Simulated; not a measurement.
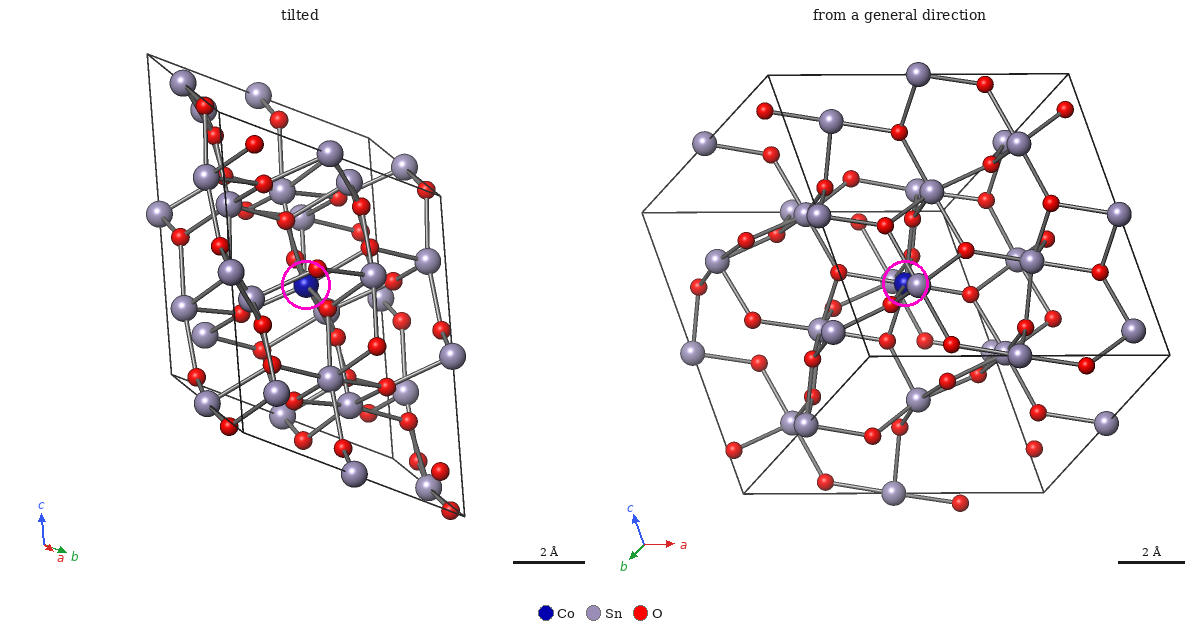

The image is a ball-and-stick drawing of a crystal, viewed slightly off an axis and from a general direction. The box is the supercell; atoms on or close to its faces, edges and corners are drawn wherever they repeat. The host is SnO$_{2}$, in a cell of 48 sites, and the cell carries a charge of -1. A ring marks the defect's site.

Q: Which defect is modelled here, and what are its neighbours?

A: Cobalt on a tin site (a substitutional impurity). It is bonded to six O in a distorted octahedral arrangement at about 2.0 to 2.1 Å.

Computational set-up: DFT PBE, scalar-relativistic, plane waves, PAW, plane-wave cutoff 420 eV, k-point mesh 2×2×2, Gaussian smearing of 0.01 eV, collinear spins.

Q: Does the defect leave unpaired spin?

A: Yes, a net moment of 4.0 μB per cell in this solution.

The atoms were relaxed in the host's cell with DFT PBE, scalar-relativistic, plane waves, PAW.

The PBE relaxation behind this (48 atoms in its input) took 79 s of wall time on 4 threads of Intel Xeon 6975P-C (Granite Rapids), with a peak memory of 3.3 GiB. The machine was shared with other jobs. The program was a development build.
